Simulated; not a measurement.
Given this structure:

```
Be Co
1.0
     2.60600    0.00000    0.00000
     0.00000    2.60600    0.00000
     0.00000    0.00000    2.60600
Be Co
1 1
Direct
  0.00000 0.00000 0.00000
  0.50000 0.50000 0.50000
```

Q: What crystal do these data define?

A: The formula is BeCo. Space group Pm-3m (No. 221), lattice primitive cubic. The structure is of the kind named caesium chloride (CsCl, B2) type. It has 2 atoms to the cell (1 Be, 1 Co). Each Be atom has eight Co in a cubic arrangement at 2.26 Å around it. Around each Co lie eight Be in a cubic arrangement at 2.26 Å. Not all metal-metal contacts are counted. The bonds build a three-dimensional framework.

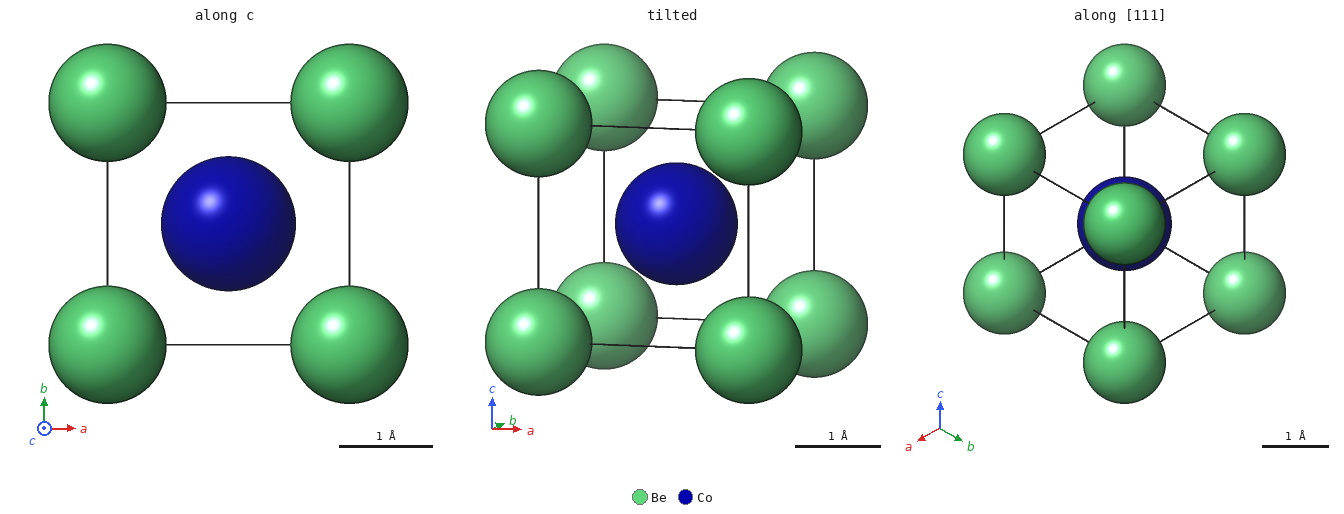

Drawn in the spheres-only manner and seen along the c axis, slightly off an axis and along [111]. One conventional unit cell is outlined, and atoms on its boundary appear in each equivalent place. Colours: beryllium green, cobalt blue.

Its origin is a structure as deposited in the Crystallography Open Database. Earlier steps of the study may have refined or changed the cell and positions. It went into a calculation with the program.

Run time: the PBE single point behind this (2 atoms in its input) took 12 s on one thread (processor not recorded). Launch command: `dft run input.yaml --threads 1 --pin off --max-ram 1228MiB --backend cpu --events-out ev --progress --plain --runs-dir out`. The program was a development build.
